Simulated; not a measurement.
## Si: 5 runs along one coordinate

System: Si (P2₁, 4 atoms in the cell).
Method: DFT PBE, scalar-relativistic, plane waves, PAW, PAW set soft_1, no spin polarisation.

The 5 runs differ only in the geometry, by a shift of atoms along one path in a fixed cell. The shift s is measured from run 3: Si2 moves along the Cartesian direction (0.00, −0.75, 0.66), and Si1, Si3 and Si4 with it in fixed proportion. The structure derives from an entry of the Crystallography Open Database.

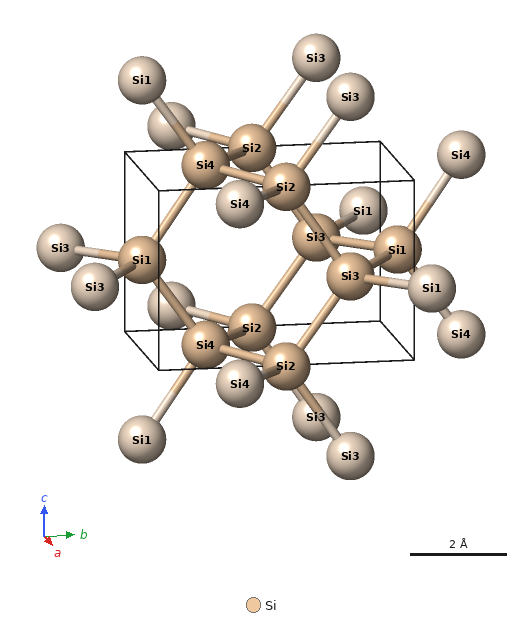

Figure 1. The structure of run 3 (ball-and-stick view of the cell of the calculation, set on other vectors, seen slightly off an axis; neighbours outside the cell are drawn fainter; atoms are numbered from 1 in the order of the input).

**Input of run 3**
```yaml
crystal:
  lattice:
    - [0.0, -2.7347607592, -2.7347607592]
    - [0.0, 2.7347607592, -2.7347607592]
    - [5.4695215184, 0.0, 0.0]
  atoms:
    - { symbol: Si, position: [0.5091671515, 0.5088442492, 0.0] }
    - { symbol: Si, position: [-0.0091671515, -0.0088442492, 0.5] }
    - { symbol: Si, position: [0.9987609557, 0.4796497669, 0.25] }
    - { symbol: Si, position: [0.5012390443, 0.0203502331, 0.75] }
basis:
  ecutwfc: 420
kpoints:
  mp_grid: { grid: [8, 8, 6] }
hamiltonian:
  xc: pbe
  pseudopotentials: { kind: paw, paw: { folder: soft_1 } }
scf:
  occupations: { method: gaussian, width: 0.05 }
output:
  forces: true
  stress: true
  eigenvalues: true
```

Command:
```bash
dft run input.yaml --threads 1 --pin off --max-ram 2048MiB --backend cpu --events-out ev --progress --plain --runs-dir out
```

Lattice vectors (Å) and fractional positions of run 3:
```
   0.000000   -2.734761   -2.734761
   0.000000    2.734761   -2.734761
   5.469522    0.000000    0.000000
Si  0.509167  0.508844  0.000000
Si -0.009167 -0.008844  0.500000
Si  0.998761  0.479650  0.250000
Si  0.501239  0.020350  0.750000
```

Run 4 differs from it as follows:
```diff
-    - { symbol: Si, position: [0.5091671515, 0.5088442492, 0.0] }
-    - { symbol: Si, position: [-0.0091671515, -0.0088442492, 0.5] }
-    - { symbol: Si, position: [0.9987609557, 0.4796497669, 0.25] }
-    - { symbol: Si, position: [0.5012390443, 0.0203502331, 0.75] }
+    - { symbol: Si, position: [0.5085510175, 0.5190318421, 0.0] }
+    - { symbol: Si, position: [-0.0085510175, -0.0190318421, 0.5] }
+    - { symbol: Si, position: [1.0033479195, 0.475215166, 0.25] }
+    - { symbol: Si, position: [0.4966520805, 0.024784834, 0.75] }
```

**Results, with one run withheld**

| run | shift s of Si2 (Å) | free energy per atom, from the lowest run given (meV) | pressure (GPa) | gap on the mesh (eV) | force along the path (eV/Å) |
| --- | --- | --- | --- | --- | --- |
| 1 | −0.0789 | 24.19 | 0.71 | 0.54 | 1.891 |
| 2 | −0.0395 | 8.80 | 0.38 | 0.58 | 1.230 |
| 3 | 0.0000 | 0.00 | 0.06 | 0.61 | 0.555 |
| 4 | 0.0395 | ? | ? | ? | ? |
| 5 | 0.0789 | 2.51 | −0.47 | 0.56 | −0.810 |

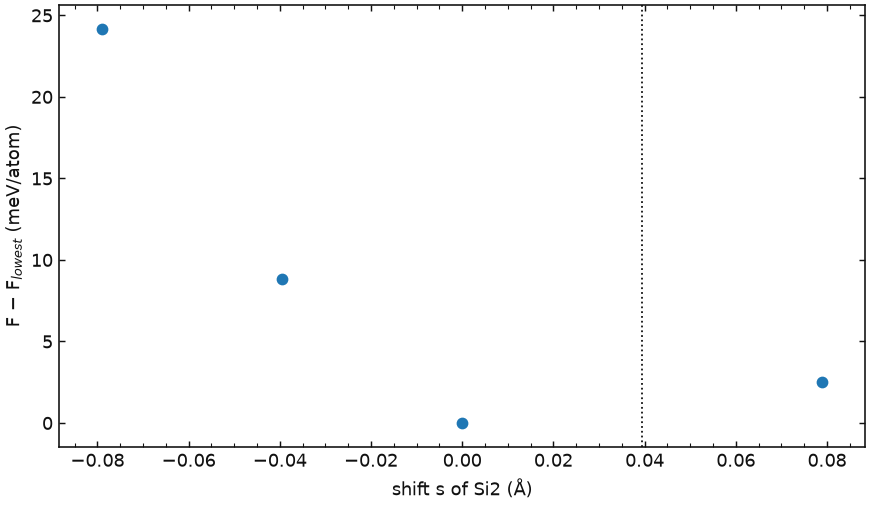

Figure 2. Free energy per atom of the runs given; the dotted line marks run 4.

What should run 4 give?

A quadratic polynomial in the coordinate, fitted to the 4 runs given, misses them by at most 0.02 meV per atom. With x = s + 0.0099, it reads F = 1.5825 − 179.87 x + 2142.9 x² (meV per atom). At run 4 it gives −2.07 meV per atom, and the run itself gives −2.10. The slope of the fit gives a force −dF/ds of −0.127 eV/Å along the path (summed over the atoms that move), and the printed forces give −0.128 eV/Å. The fit has its minimum at s = 0.0321 Å. The gap on the mesh lies between 0.54 eV (run 1) and 0.61 eV (run 3); run 4 has 0.60 eV. These are gaps of this functional on this mesh, which can miss the band edges; they aren't the measured gap.

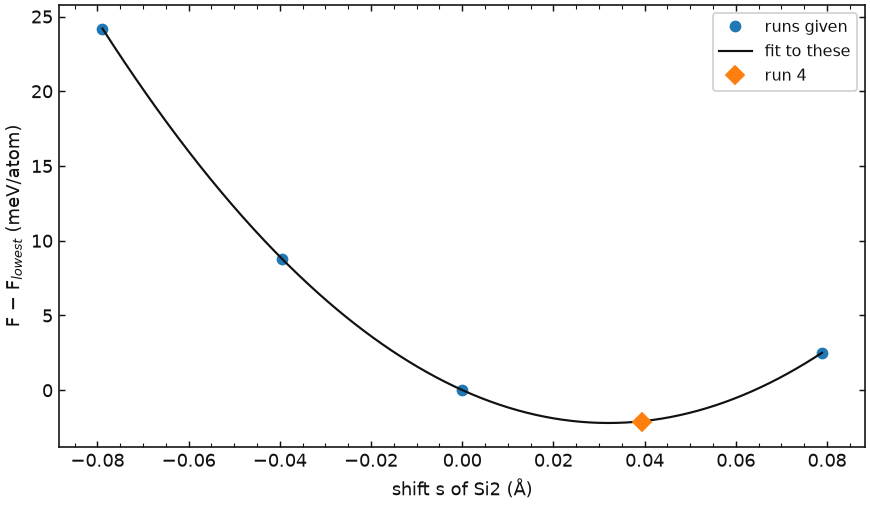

Figure 3. The fit and the withheld run.

**Output, shortened to warnings, some set-up lines, iterations and results (run 4)**
```
Basis set: ecut = 420 eV, 1611 PW (Γ), exchange–correlation on 54×54×80 points (8 copies of the dense FFT grid, shifted against one another)
Symmetry: 2 space group operations
k-points: 136 of 384 (time reversal used)
Initial density: superposition of atomic densities (chi_scale 0.1, normalization cell)
[...]
SCF iter   1: F=—  HF=-2543.533654 eV  |F-HF|=—  |Δ(HF+E_count)|=         —  Δρ=4.49e-2  dr2=1.50e0  ethr=3.10e-3  ⟨swp⟩=7.2  Hψ=12983  notcnv=0
SCF iter   2: F=—  HF=-2543.242992 eV  |F-HF|=—  |Δ(HF+E_count)|=   2.91e-1  Δρ=2.00e-2  dr2=2.58e-1  ethr=3.10e-3  ⟨swp⟩=3.0  Hψ=4259  notcnv=0
SCF iter   3: F=—  HF=-2543.200643 eV  |F-HF|=—  |Δ(HF+E_count)|=   4.23e-2  Δρ=1.53e-3  dr2=1.32e-3  ethr=1.61e-3  ⟨swp⟩=1.9  Hψ=1929  notcnv=0
SCF iter   4: F=—  HF=-2543.201293 eV  |F-HF|=—  |Δ(HF+E_count)|=   6.50e-4  Δρ=3.09e-4  dr2=1.19e-4  ethr=8.26e-6  ⟨swp⟩=2.1  Hψ=3039  notcnv=0
SCF iter   5: F=—  HF=-2543.201266 eV  |F-HF|=—  |Δ(HF+E_count)|=   2.64e-5  Δρ=1.21e-4  dr2=6.63e-6  ethr=7.46e-7  ⟨swp⟩=2.4  Hψ=2526  notcnv=0
SCF iter   6: F=—  HF=-2543.201313 eV  |F-HF|=—  |Δ(HF+E_count)|=   4.65e-5  Δρ=3.23e-5  dr2=8.75e-7  ethr=4.14e-8  ⟨swp⟩=2.0  Hψ=2674  notcnv=0
SCF iter   7: F=-2543.201313 eV  HF=-2543.201313 eV  |F-HF|=1.23e-8  |Δ(HF+E_count)|=   1.87e-7  Δρ=6.84e-6  dr2=4.20e-8  ethr=6.25e-10  ⟨swp⟩=3.9  Hψ=8508  notcnv=0
SCF 1 converged in 7 iterations: F = -2543.201313 eV  dr2 = 4.20e-8
SCF converged after 7 iterations
Free energy (F): -2543.201313 eV
Harris-Foulkes:  -2543.201313 eV  (|F-HF|=1.23e-8)
Internal energy: -2543.201313 eV  (E = F + TS)
E sigma→0 (E₀):  -2543.201313 eV
Fermi energy:    6.323515 eV
--- Per-component energies (eV) ---
  E_band       = 16.037499
  E_kinetic    = 161.083626
  E_local      = -99.742720  (includes V_loc(G=0)·N_el)
  E_nonlocal   = 90.671564
  E_hartree    = 30.105147
  E_xc         = -225.003845
  E_vxc        = -189.910327  (∫ρ·V_xc dr)
  E_paw        = -2046.158127  (= ΣΔE_a)
  E_vpaw       = -6.273853  (= ΣTr[D̂ρ^β])
  E_aug_tail   = 0.000151  (compensation charges beyond the density's cutoff)
  E_ewald      = -454.157109
  E_smearing   = -0.000000  (= −TS)
  E_closure    = -0.000000  (closes the sum)
  Σ components = -2543.201313   (vs F -2543.201313, Δ=0.00e0)
--- Forces (eV/Å), atoms counted from 1 ---
  atom   1  Si     0.05948920     0.20211774     0.15246711
  atom   2  Si     0.05948920    -0.20211774    -0.15246711
  atom   3  Si    -0.05948859     0.18981521    -0.40532129
  atom   4  Si    -0.05948859    -0.18981521     0.40532129
  max |Σ_I F_I| component: 1.22e-6 eV/Å
--- Stress (GPa, compression-positive) ---
       -0.240571       0.000000       0.000000
        0.000000      -0.133689      -0.110531
        0.000000      -0.110531      -0.283414
  P = ⅓ Tr σ = -0.2192 GPa (-2.192 kbar)
```

Cost: 5 timed runs behind this (PBE single point; inputs of 4 atoms) took 18 to 28 s of wall time each (median 27 s), on one thread of Arm Neoverse N1. The hosts were shared, and the program was a development build.
